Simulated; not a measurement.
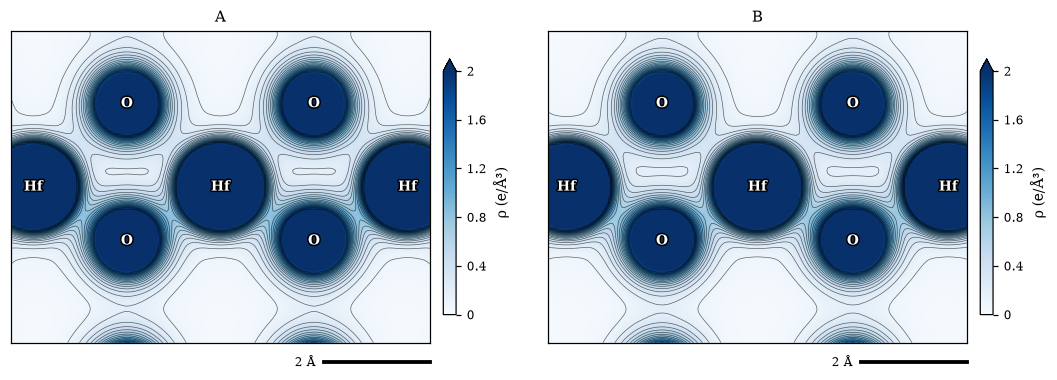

HfO₂. The valence electron density of two cells that differ in size and shape, on the (010) plane of each (indices in the axes of the calculation cell), at one length scale and on one colour scale: B has 11.1 Å³ an atom and A 10.7.

Space group P4₂/nmc; a cell that goes back to a database of computed crystals (as listed there, or changed since), not necessarily the ambient phase.

Method: Kohn-Sham DFT of a periodic cell, PBE, built-in PAW.

Question: What does the compression do to the bonding and the properties?

Answer: From the larger cell to the smaller, the shortest Hf–O contact goes from 2.07 to 2.04 Å, and the density at its midpoint from 0.81 to 0.88 e/Å³; the pressure goes from 4.5 to 16 GPa; the Kohn–Sham gap goes from 4.6 eV to 4.8 eV.

Cost: of two timed runs behind this (PBE band structure; inputs of 6 atoms), the shorter needed 4.6 s of wall time and the longer 6.9 s, on 2 threads of Intel Xeon Platinum 8581C (Emerald Rapids). The hosts were shared with other jobs. The program was a development build.
